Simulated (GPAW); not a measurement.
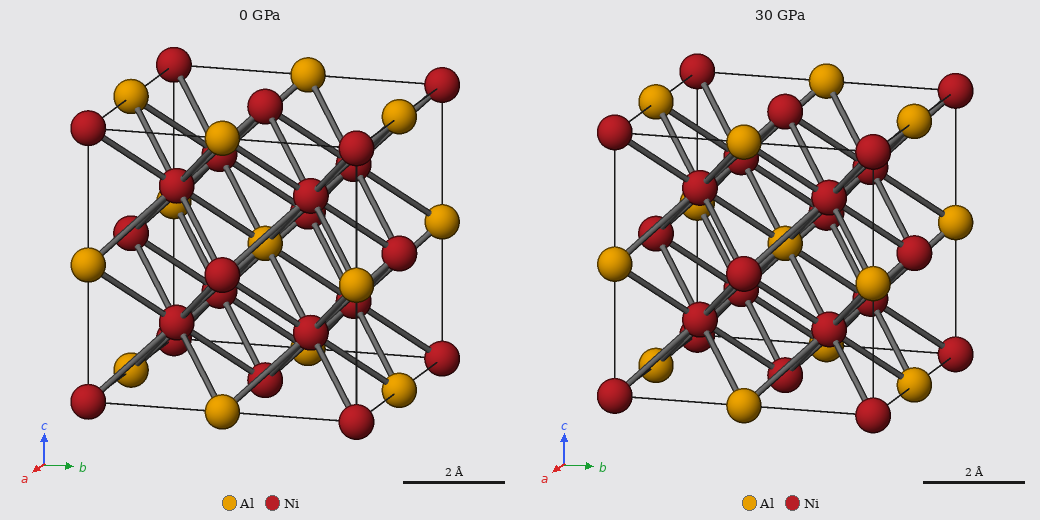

AlNi₃, D0₃ (BiF₃ or Fe₃Al type), space group Fm-3m (No. 225), relaxed (cell and atoms) under a series of hydrostatic pressures; the conventional cell is drawn at the lowest and the highest, to one scale (sticks follow a distance rule). The start was a structure listed in the Materials Project. It needn't be the stable form of this composition.

Alike in all runs: GPAW 26.7.0; functional PBEsol; potentials PAW data sets generated in the run's folder for this functional; cutoff 600 eV; k mesh 6 × 6 × 6 on the run's cell of 4 atoms; occupations fermi-dirac, width 0.05 eV; collinear spin, ferromagnetic start; no spin-orbit coupling.

| pressure (GPa) | volume (Å³/atom) | a (Å) |
| --- | --- | --- |
| 0.0 | 11.073 | 5.616 |
| 2.0 | ? | ? |
| 5.1 | 10.815 | 5.573 |
| 10.0 | 10.593 | 5.534 |
| 19.9 | 10.210 | 5.467 |
| 29.7 | 9.893 | 5.409 |

**What equation of state do the given rows imply, and what volume does it predict for the missing row?**

The fit gives V0 = 11.07 Å³/atom, B0 = 204 GPa and B0′ = 4.5, which puts the volume at 2.0 GPa at 10.97 Å³/atom. The run gave volume 10.967 Å³/atom; a 5.599 Å.

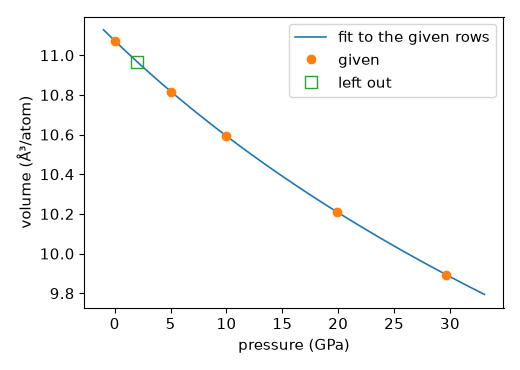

Volume against pressure, with the fit. The structure was kept in its own symmetry, so a change to another phase within this range wouldn't be seen.

Caveat: each step starts from the last one's moments, so a moment once lost doesn't come back; the stock nickel data set gives pressures a few GPa off other programs; the grids may change between steps.

Run times: 6 timed runs behind this (PBEsol cell relaxation; inputs of 4 atoms) took 3.1 to 4.6 min of wall time each (median 3.9 min), on one thread of Arm Neoverse V1. The hosts were shared with other jobs.
